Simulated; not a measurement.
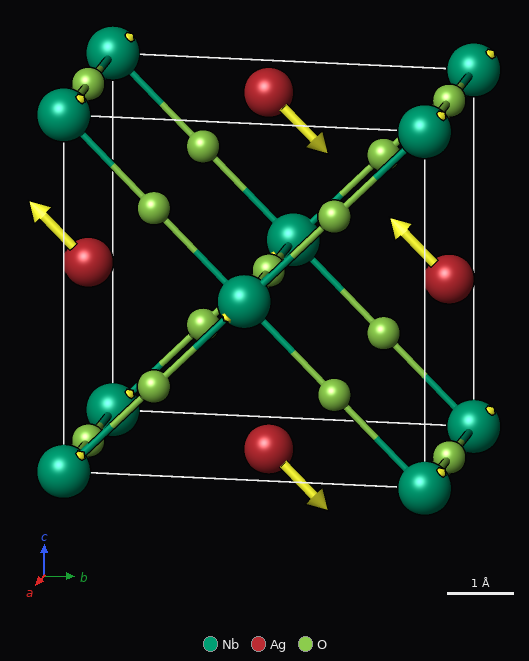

Normal modes of solid NbAgO3, at the zone centre of a doubled cell. The levels lie at 177i (×2), 176i, 162i, 84i, 41 (×2), 43, 56 (×3), 107 (×2), 107, 202 (×2), 255 (×2), 358 (×2), 384, 461, 500 (×3), 540, 885 cm⁻¹. One mode is drawn. The yellow arrows are the displacements of the atoms (eigenvector over the root of the mass), of arbitrary overall length and sign. Style: ball-and-stick. Shown: the cell of the calculation, slightly off an axis. Only the shorter bonds are drawn.

Level of theory: DFT PBEsol, scalar-relativistic, plane waves, PAW. Settings: plane-wave cutoff 420 eV; k-point mesh 8 × 6 × 6; occupations gaussian; smearing width 0.05 eV; no spin polarisation.

Frequencies are those without the non-analytic (LO–TO) term.

**Which of these frequencies is the drawn mode's?**

The level at 41 cm⁻¹. This is a doubly degenerate mode (one member of the set is drawn), level 5 of 17, counted from below (4 lower levels are imaginary, so the structure is unstable) (the three translations aside). The O (2d) atoms stay at rest; the O (1d) atoms hardly move; atoms of one kind move against one another, with no net shift of any sublattice; the kinetic energy is shared as Ag 99 %, Nb 1 %. It changes sign from one half of the doubled cell to the other: it belongs to the zone boundary, q = (0, 1/2, 1/2) in the reciprocal vectors of the undoubled cell.

Cost: the PBEsol phonon run behind this needed 4.8 min (wall time) on 2 threads of Arm Neoverse N1, with a peak memory of 1 GiB. Launch command: `dft run input.yaml --threads 2 --pin off --max-ram 5120MiB --backend cpu --events-out ev --progress --plain --runs-dir out`. The host was shared, so the time is rough. The program was a development build.
